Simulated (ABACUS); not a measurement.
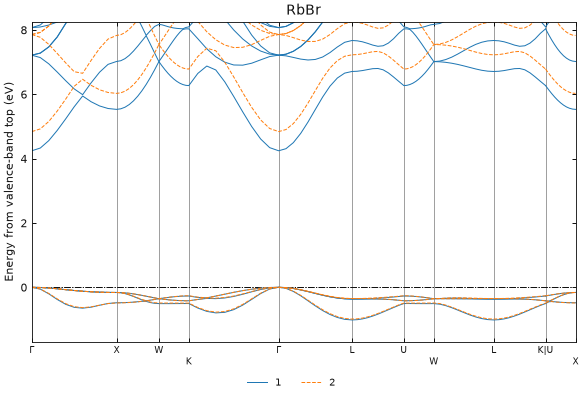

Band structures of rocksalt RbBr, space group Fm-3m, 2 atoms in the primitive cell (cubic a = 6.854 Å), by two methods on the same cell. Each is counted from its own valence-band top.

Which curve is which? The methods: r2SCAN, WC.

1 is WC; 2 is r2SCAN. WC gives a gap of 4.24 eV along the path and r2SCAN gives a gap of 4.84 eV along the path.

Settings. WC: SG15 ONCV 1.2 PBE, no spin polarisation, no spin-orbit coupling, 816 eV cutoff, Fermi-Dirac smearing of 0.05 eV (ABACUS 3.10.1). r2SCAN: SG15 ONCV 1.2 PBE, no spin polarisation, no spin-orbit coupling, 939 eV cutoff, Fermi-Dirac smearing of 0.05 eV (ABACUS).

The density is read from an earlier self-consistent run, whose mesh may be coarse. The potentials were made for another functional. Spin-orbit coupling is left out, which matters for Br. LDA, GGA and most meta-GGA functionals understate gaps.

Of two timed runs behind this (inputs of 2 atoms), the shorter took 16 s of wall time and the longer 52 s, on 4 MPI ranks of Intel Xeon 6975P-C (Granite Rapids) or Intel Xeon Platinum 8488C (Sapphire Rapids). The hosts were shared, so the times are rough.
